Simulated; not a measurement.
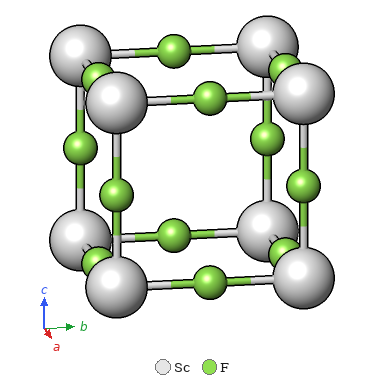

System: ScF₃, space group Pm-3m (No. 221). The picture shows the cell.

The given structure:
```xyz
4
Lattice="4.0125 0.0000 0.0000 0.0000 4.0125 0.0000 0.0000 0.0000 4.0125" Properties=species:S:1:pos:R:3 pbc="T T T"
Sc    0.0000    0.0000    0.0000
F     0.0000    0.0000    2.0062
F     0.0000    2.0062    0.0000
F     2.0062    0.0000    0.0000
```

Calculation: plane-wave DFT, no spin polarisation; elastic constants in Voigt order on the axes of the given cell. Level: PBEsol.

- k mesh: 5×5×5
- occupations: fixed
- potentials: built-in PAW
- wave cutoff: 420 eV
- density cutoff: 1680 eV
- program settings: xc grid level 2, xc grid task forces

Describe the result: the Young's modulus as a surface whose radius and colour give its value in each direction.

Over all directions E runs from 51 to 256 GPa, a ratio of 5.0, a strong anisotropy. E is 256 GPa along x, y and z alike, and 51 GPa along the body diagonal x + y + z. The Hill averages are K = 99 GPa and G = 43 GPa; K/G = 2.30.

Stiffness matrix C (GPa), Voigt order:
```json
{"": "xx", "xx": "258.2", "yy": "19.0", "zz": "19.0", "yz": "0.0", "xz": "0.0", "xy": "0.0"}
{"": "yy", "xx": "19.0", "yy": "258.2", "zz": "19.0", "yz": "0.0", "xz": "0.0", "xy": "0.0"}
{"": "zz", "xx": "19.0", "yy": "19.0", "zz": "258.2", "yz": "0.0", "xz": "0.0", "xy": "0.0"}
{"": "yz", "xx": "0.0", "yy": "0.0", "zz": "0.0", "yz": "17.9", "xz": "0.0", "xy": "0.0"}
{"": "xz", "xx": "0.0", "yy": "0.0", "zz": "0.0", "yz": "0.0", "xz": "17.9", "xy": "0.0"}
{"": "xy", "xx": "0.0", "yy": "0.0", "zz": "0.0", "yz": "0.0", "xz": "0.0", "xy": "17.9"}
```

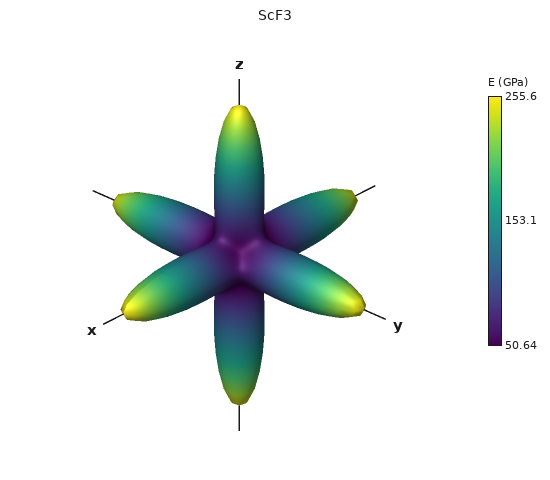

The PBEsol elastic-constant run behind this (4 atoms in its input) took 16 s (wall time) on 2 threads of Intel Xeon at 2.5 GHz (Skylake/Cascade Lake), with a peak memory of 0.37 GiB. The command was `dft run input.yaml --threads 2 --pin off --max-ram 5632MiB --backend cpu --events-out ev --progress --plain --runs-dir out`. The host was shared, and the program was a development build.
